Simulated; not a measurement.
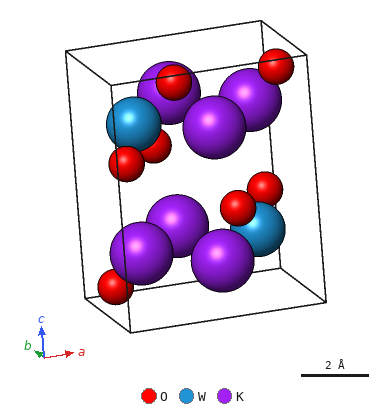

Crystal structure, spheres-only style, seen slightly off an axis. Lines trace the edges of the simulation cell.

```
CELL_PARAMETERS angstrom
0.00000 6.19787 0.00000
6.28924 -3.09893 0.00000
3.35968 0.00000 -6.90060
ATOMIC_POSITIONS crystal
O 0.33600 0.67200 0.62300
O 0.66400 0.32800 0.37700
W 0.17550 0.35100 0.77250
W 0.82450 0.64900 0.22750
O 0.08400 0.16800 0.64900
O 0.91600 0.83200 0.35100
O 0.38000 0.28200 0.92600
O 0.09800 0.71800 0.07400
O 0.62000 0.71800 0.07400
O 0.90200 0.28200 0.92600
K 0.84600 0.69200 0.74100
K 0.15400 0.30800 0.25900
K 0.51000 0.02000 0.76500
K 0.49000 0.98000 0.23500
```

Setup: DFT, PAW plane waves, PBE; 420 eV cutoff, a 5×5×4 grid in reciprocal space, Fermi-Dirac smearing of 0.1 eV, no spin polarisation.

### Predict the Bader charges.

K +0.87 e; W +2.71 e; O -1.14 to -1.10 e.

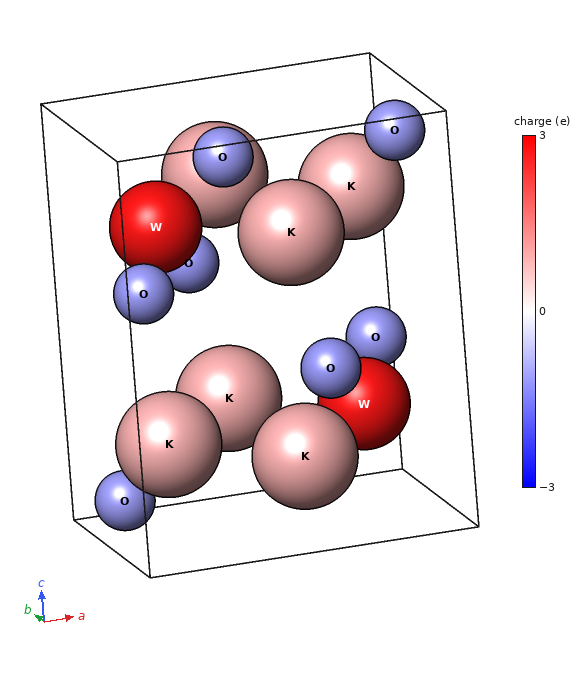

The atoms coloured by those charges.

The geometry is that of a structure as deposited in the Crystallography Open Database, scaled to 104.6 % of the listed volume, without relaxation. It went into a calculation with the program.

At this level of theory the cell isn't at rest (force components up to 1.7 eV/Å), so its distances can differ from those at equilibrium, the more so the softer the solid.

The run behind this (14 atoms in its input) took 2.8 min on one thread (processor not recorded). The program was a development build.
